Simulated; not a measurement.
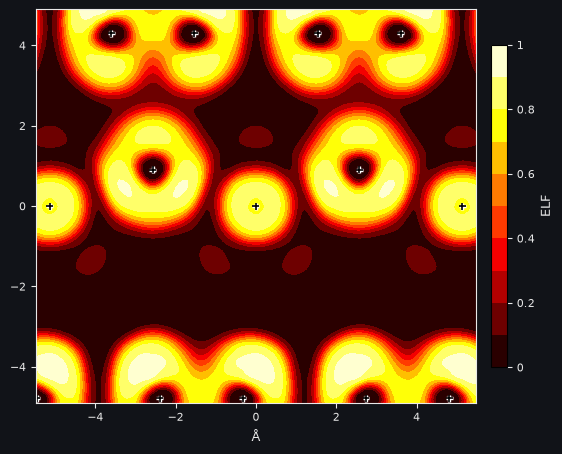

The electron localisation function on a plane through atoms (crosses mark nuclei in the plane).

Theory: Kohn-Sham DFT of a periodic cell, LDA, built-in PAW.

Candidates:
A. CdO, a = 4.60 Å, b = 4.60 Å, c = 4.60 Å, α = 90.00°, β = 90.00°, γ = 90.00°. Space group Fm-3m; computed pressure about 3 GPa in this cell.
B. TiSi, a = 3.80 Å, b = 3.61 Å, c = 4.28 Å, α = 90.00°, β = 90.00°, γ = 90.00°. Space group Amm2; a structure from a database of computed crystals, not necessarily the ambient phase; computed pressure about −8 GPa in this cell.
C. HfS3, a = 5.13 Å, b = 3.60 Å, c = 9.17 Å, α = 90.00°, β = 97.56°, γ = 90.00°. Space group P2₁/m; a structure from a database of computed crystals, not necessarily the ambient phase; computed pressure about −4 GPa in this cell.

Which system is this?

Candidate C: HfS3 on the (010) plane of the conventional cell, which holds Hf and S. S–S (2.07 Å): the ELF peaks at about 0.75 between the atoms (a shared electron pair). Hf–S (2.72 Å): the ELF peaks at about 0.90 in the valence shell of S, 0.9 Å from its nucleus, and is about 0.40 at the midpoint.

Wall-clock times: LDA single point (2 runs, 2 to 8 atoms), 1.1 to 7.8 s each on 1 to 4 threads; LDA band structure (2 atoms), 6.7 s on 2 threads. They ran on Arm Neoverse V1 or Intel Xeon at 2.3 GHz. Each time covers all that its run computed. The hosts were shared, and the program was a development build.
